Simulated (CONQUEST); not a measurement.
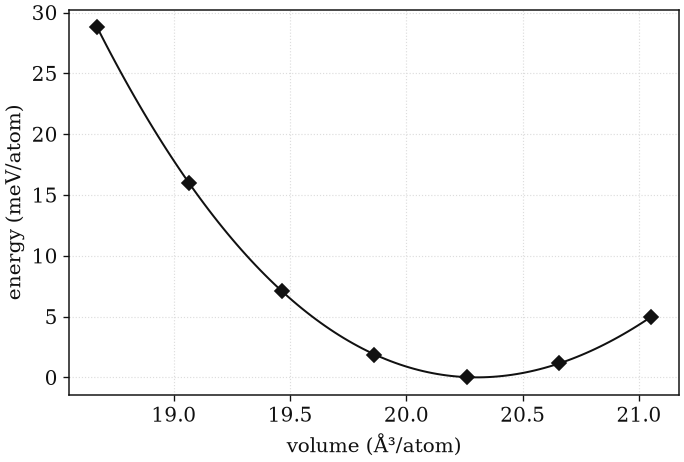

Plotted: energy against volume for BaF₂, space group Fm-3m (No. 225).

The given structure:
```cif
data_structure
_symmetry_space_group_name_H-M 'P 1'
_symmetry_Int_Tables_number 1
_cell_length_a 4.3841
_cell_length_b 4.3841
_cell_length_c 6.2001
_cell_angle_alpha 90.000
_cell_angle_beta 90.000
_cell_angle_gamma 90.000
_cell_volume 119.17
loop_
_atom_site_label
_atom_site_type_symbol
_atom_site_fract_x
_atom_site_fract_y
_atom_site_fract_z
_atom_site_occupancy
Ba1 Ba 0.00000 0.00000 0.00000 1
Ba2 Ba 0.50000 0.50000 0.50000 1
F1 F 0.00000 0.50000 0.25000 1
F2 F 0.50000 0.00000 0.75000 1
F3 F 0.00000 0.50000 0.75000 1
F4 F 0.50000 0.00000 0.25000 1
```

Method: DFT in numerical atomic orbitals with pseudopotentials, no spin polarisation; energies at scaled volumes of the given cell, shape and fractions fixed, counted from the fit's minimum, third-order Birch-Murnaghan fit (CONQUEST 1.3). Level: PBE.

- k mesh: 6×6×5
- occupations: Fermi–Dirac
- smearing width: 0.05 eV
- potentials: PseudoDojo NC PBE
- program settings: basis DZP, grid points 48,48,72

From this curve and the settings, what does the calculation give for the pressure at the same points?

The pressure falls from 6.18 GPa at volume 18.67 Å³/atom to −1.98 GPa at 21.05 Å³/atom, and changes sign near 20.27 Å³/atom.

```tsv
volume (Å³/atom)	pressure (GPa)
18.67	6.18
19.07	4.41
19.46	2.82
19.86	1.36
20.26	0.03
20.66	-1.01
21.05	-1.98
```

Cost: the PBE equation of state behind this needed 9.3 min on one thread of AMD EPYC 9R45 (Zen 5). The host was shared, so the time is rough.
